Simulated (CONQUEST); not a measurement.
Run report: HfO2, single-point calculation

System: HfO2 (P1, 12 atoms in the cell).
Method: Kohn-Sham DFT of a periodic cell, PBE, PseudoDojo NC PBE, no spin polarisation (CONQUEST 1.3).

The structure derives from a Materials Project entry. It belongs to a series of runs on one base structure; here: atoms moved at random by about 0.05 A.

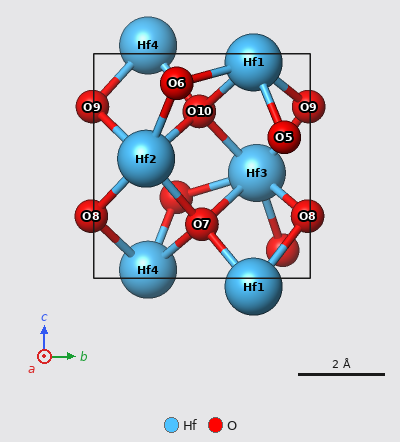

**Figure 1.** The structure (ball-and-stick view of the cell of the calculation, along the a axis; atoms are numbered from 1 in the order of the input).

### Input
```
IO.Title HfO2
IO.Coordinates coords.dat
IO.FractionalAtomicCoords T
IO.Iprint 2
IO.Iprint_init 1
General.NumberOfSpecies 2
General.PseudopotentialType hamann
AtomMove.TypeOfRun static
AtomMove.FullStress T
Grid.GridCutoff 150
DM.SolutionMethod diagon
Diag.MPMesh T
Diag.GammaCentred T
Diag.MPMeshX 4
Diag.MPMeshY 4
Diag.MPMeshZ 4
Diag.kT 0.00183747
minE.SCTolerance 1e-6
SC.MaxIters 100
IO.AtomChargeOutput T
%block ChemicalSpeciesLabel
1 178.490 Hf
2 16.000 O
%endblock
```

Command:
```bash
Conquest
```

### The program's output
```
Simulation cell dimensions:     9.4576 a0 x     9.5104 a0 x     9.8634 a0

      Atomic coordinates (a0)
         Atom         X         Y         Z  Species
            1    6.9242    7.0263    9.4859        1
            2    6.9619    2.2997    5.2499        1
            3    2.5670    7.1721    4.6211        1
            4    2.4755    2.3852    0.3671        1
            5    8.7642    8.3766    6.1912        2
            6    8.8058    3.6479    8.5655        2
            7    5.0380    4.7544    2.3662        2
            8    5.1188    9.4001    2.7237        2
            9    4.3089    9.4486    7.5424        2
           10    4.3094    4.6376    7.3292        2
           11    0.6036    8.3056    1.2249        2
           12    0.6881    3.6290    3.5512        2

         Monkhorst-Pack mesh:   4 x   4 x   4 gamma-centred
        This calculation includes non-local pseudopotentials,
         with a maximum core radius of      8.28664387

    Job title: HfO2
    Job to be run: static calculation

    Ground state search:
      Support functions represented with PAO basis
      1:1 PAO to SF mapping
      Non-spin-polarised electrons
      Solving for the K matrix using diagonalisation
      Using Fermi-Dirac smearing

    Integration grid size:     60 x   60 x   60

    Integration grid spacing:  0.158 a0 x 0.159 a0 x 0.164 a0

    Number of species:  2
    --------------------------------------------------------
    |   #  mass (au)  Charge (e)  SF Rad (a0)  NSF  Label  |
    --------------------------------------------------------
    |   1    178.490      12.000        8.548   19  Hf     |
    |   2     16.000       6.000        5.096   13  O      |
    --------------------------------------------------------
          SCF tolerance:                 0.00000100
          SCF iterations:               100

    The functional used will be GGA PBE96

           radial cut-off to be used is taken to be max PAO cut-off radius for this species:    8.286644

           greatest ang. mom. for making density from PAOs:  2

           radial cut-off to be used is taken to be max PAO cut-off radius for this species:    4.914330

           greatest ang. mom. for making density from PAOs:  2
    Minimum blocs/proc is     3375. Maximum blocs/proc is     3375
    set_atom_dens: In set_atomic_density, electrons :      96.000000000000
 matrix_size & matrix_size_padH =          180         180

    Screened ion int: energy:    -253.093760080474 Ha

    new_SC_potl: Starting.  Tolerance:  0.10000E-05

    PulayMixSC: Starting Pulay mixing, A_up =  0.500 A_dn =  0.500
    PulayMixSC: Spin non-polarised calculation.
          Harris-Foulkes Energy            :      -359.197999891819165 Ha
          (TS=0 as O(N) or entropic contribution is negligible)
          DFT Total Energy                 :      -357.752149136059984 Ha
          Total number of electrons        :        95.999999999997968
    PulayMixSC: Pulay iteration     1 residual:              0.60661E-02
          Harris-Foulkes Energy            :      -358.804298296334082 Ha
          (TS=0 as O(N) or entropic contribution is negligible)
          DFT Total Energy                 :      -358.388397391726130 Ha
          Total number of electrons        :        96.000017834663751
    PulayMixSC: Pulay iteration     2 residual:              0.40301E-02
          Harris-Foulkes Energy            :      -358.683077638333657 Ha
          (TS=0 as O(N) or entropic contribution is negligible)
          DFT Total Energy                 :      -358.681316576079098 Ha
          Total number of electrons        :        96.000025213720647
    PulayMixSC: Pulay iteration     3 residual:              0.74380E-03
          Harris-Foulkes Energy            :      -358.686377708214479 Ha
          (TS=0 as O(N) or entropic contribution is negligible)
          DFT Total Energy                 :      -358.671802806901042 Ha
          Total number of electrons        :        96.000040319128331
    PulayMixSC: Pulay iteration     4 residual:              0.57015E-03
          Harris-Foulkes Energy            :      -358.682953126142252 Ha
          (TS=0 as O(N) or entropic contribution is negligible)
          DFT Total Energy                 :      -358.681302364558121 Ha
          Total number of electrons        :        96.000041258476301
    PulayMixSC: Pulay iteration     5 residual:              0.18184E-03
          Harris-Foulkes Energy            :      -358.682409804280496 Ha
          (TS=0 as O(N) or entropic contribution is negligible)
          DFT Total Energy                 :      -358.682355188971428 Ha
          Total number of electrons        :        96.000040194983939
    PulayMixSC: Pulay iteration     6 residual:              0.30757E-04
          Harris-Foulkes Energy            :      -358.682386915650397 Ha
          (TS=0 as O(N) or entropic contribution is negligible)
          DFT Total Energy                 :      -358.682383748087091 Ha
          Total number of electrons        :        96.000039900903118
    PulayMixSC: Pulay iteration     7 residual:              0.84344E-05
          Harris-Foulkes Energy            :      -358.682386305547880 Ha
          (TS=0 as O(N) or entropic contribution is negligible)
          DFT Total Energy                 :      -358.682385412482290 Ha
          Total number of electrons        :        96.000039896522793
    PulayMixSC: Pulay iteration     8 residual:              0.50029E-05
          Harris-Foulkes Energy            :      -358.682386077995716 Ha
          (TS=0 as O(N) or entropic contribution is negligible)
          DFT Total Energy                 :      -358.682386071544670 Ha
          Total number of electrons        :        96.000039875003253
    PulayMixSC: Pulay iteration     9 residual:              0.11594E-05
          Harris-Foulkes Energy            :      -358.682386086175711 Ha
          (TS=0 as O(N) or entropic contribution is negligible)
          DFT Total Energy                 :      -358.682386076222031 Ha
          Total number of electrons        :        96.000039863383066
    PulayMixSC: Pulay iteration    10 residual:              0.62345E-06
    PulayMixSC: Reached SCF tolerance of  0.62345E-06 after     10 iterations
      | Number of electrons      =        96.000040
      |* band energy as 2Tr[K.H] =       -86.561904799320345 Ha
      |  screened ion-ion energy =      -253.093760080473885 Ha
      |  Ha correction           =        -2.589766658733971 Ha
      |  XC correction           =       -16.436966503183097 Ha
      |* Harris-Foulkes energy   =      -358.682386086175711 Ha
      |* DFT total energy        =      -358.682386076222031 Ha
      |  estimated accuracy      =        -0.000000009953681 Ha

    force: Forces on atoms (Ha/a0)
    force:  Atom   X              Y              Z
    force:     1  -0.0128455230   0.0066198449   0.0095228193
    force:     2  -0.0075498849   0.0073864321  -0.0005287885
    force:     3  -0.0045701229  -0.0188409870   0.0040928487
    force:     4   0.0155396176  -0.0154471701  -0.0073533303
    force:     5  -0.0041142840   0.0009182175   0.0011546244
    force:     6  -0.0111107349  -0.0028645322  -0.0090867421
    force:     7   0.0131274463  -0.0086663129  -0.0015254633
    force:     8   0.0001984347   0.0144251340  -0.0193879808
    force:     9   0.0025524949  -0.0003959336   0.0068370255
    force:    10  -0.0001260777   0.0067999518  -0.0136077681
    force:    11   0.0200438977   0.0109856065   0.0119260691
    force:    12  -0.0106817885  -0.0005128035   0.0177359781

    force: Maximum force :        0.02004390(Ha/a0) on atom        11 in x direction
    force: Force Residual:        0.01775690 Ha/a0
    force: Total stress:        -13.29713717    -0.75327237     0.38609102 GPa
                            -0.75327237   -11.78348984    -0.72240512
                             0.38609102    -0.72240512   -12.36279635
    force: Average pressure:     12.48114112 GPa

    force: Finished force
    get_E_and_F: Change in energy during last step of electronic optimisation: -0.81800E-08

    BIBLIOGRAPHY: Please consider citing the following references in the conquest.bib file

    CONQUEST:         Bowler2002pt, Miyazaki2004, Nakata2020
    Basis:            Bowler2019
    DM:               Bowler:2006xr
    Pseudopotentials: Hamann2013, Bowler2019
    XC functional:    Perdew1996
```

### File coords.dat
```
    9.4576326926     0.0000000000     0.0000000000
    0.0000000000     9.5103964160     0.0000000000
    0.0000000000     0.0000000000     9.8633562679
12
  0.7321240000   0.7388070000   0.9617360000 1 T T T
  0.7361180000   0.2418100000   0.5322670000 1 T T T
  0.2714210000   0.7541330000   0.4685080000 1 T T T
  0.2617470000   0.2507960000   0.0372150000 1 T T T
  0.9266770000   0.8807870000   0.6276990000 2 T T T
  0.9310740000   0.3835740000   0.8684120000 2 T T T
  0.5326920000   0.4999160000   0.2398930000 2 T T T
  0.5412320000   0.9884070000   0.2761440000 2 T T T
  0.4556050000   0.9935000000   0.7646900000 2 T T T
  0.4556510000   0.4876300000   0.7430750000 2 T T T
  0.0638240000   0.8733220000   0.1241870000 2 T T T
  0.0727510000   0.3815780000   0.3600410000 2 T T T
```

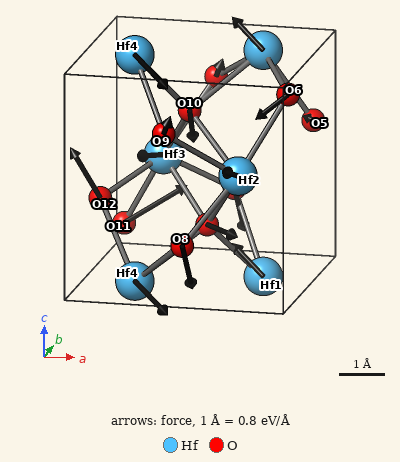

**Figure 2.** Forces on the atoms as black arrows (ball-and-stick view of the cell of the calculation, seen slightly off an axis; atoms are numbered from 1 in the order of the input). The largest act on O11 (1.33 eV/Å); O8 (1.24 eV/Å); Hf4 (1.19 eV/Å); O12 (1.06 eV/Å), among others. The geometry is not a stationary point of this energy.

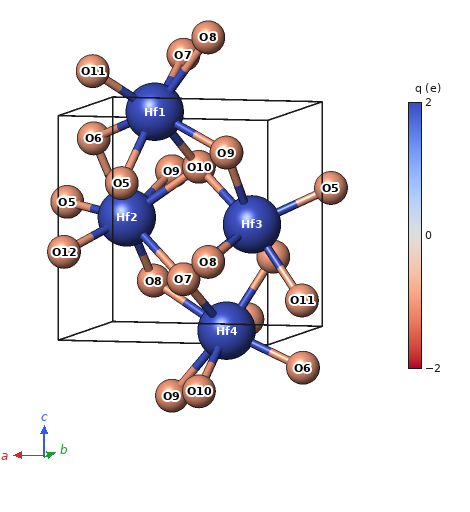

**Figure 3.** Mulliken charges, as the colour of each atom (ball-and-stick view of the cell of the calculation, seen at an oblique angle; bonded neighbours outside the cell are drawn too; atoms are numbered from 1 in the order of the input). By element: Hf +1.93 to +1.95 and O −1.00 to −0.94 e.

### Results in brief

```csv
quantity,value
outcome,converged
space group (tolerance 0.01 Å),P1 (1)
electrons treated,96
free energy,−9760.2449 eV
Fermi energy,−5.017 eV
gap on the k-point mesh,4.29 eV
pressure,12.48 GPa
largest force (length of the vector),1.326 eV/Å
hardware,"1 thread of AMD EPYC (Zen 5), 16 GiB of memory available, shared host"
wall time,2.3 min
peak memory,2.4 GiB
```

### Notes

Spin–orbit coupling is left out, which matters for Hf. The cell is under a pressure of 12.5 GPa at this level, so it is not at its volume of zero pressure.
